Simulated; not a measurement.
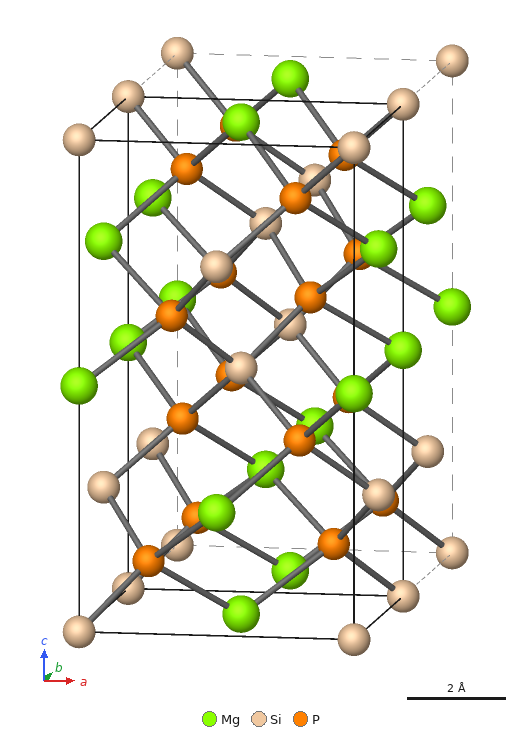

Crystal structure, ball-and-stick style, seen slightly off an axis. A block of 1×2×1 cells is shown, with one conventional unit cell in solid outline. Cell: a = 5.750 Å, b = 5.750 Å, c = 10.257 Å, α = 90.00°, β = 90.00°, γ = 90.00°.

- The solid is MgSiP2.
- The structure has I-42d (No. 122) symmetry and a body-centred tetragonal lattice.
- Among the common structure types it is chalcopyrite.
- With Z = 4, the cell contains 4 Mg, 4 Si, 8 P.
- Mg is surrounded by four P in a distorted tetrahedral arrangement at about 2.6 Å. The Si atoms are each bonded to four P in a tetrahedral arrangement at about 2.3 Å. P is linked to two Mg and two Si in a distorted tetrahedral arrangement (about 2.6 Å to Mg, 2.3 Å to Si).
- The bonds build a three-dimensional framework.

The structure comes from a structure as deposited in the Crystallography Open Database. What is shown is the relaxed result from DFT, PBE, plane waves, PAW.

Run time: the PBE relaxation behind this (8 atoms in its input) took 49 s of wall time on 2 threads of AMD EPYC 7R13 (Zen 3), with a peak memory of 0.71 GiB. The host was shared, and the program was a development build.
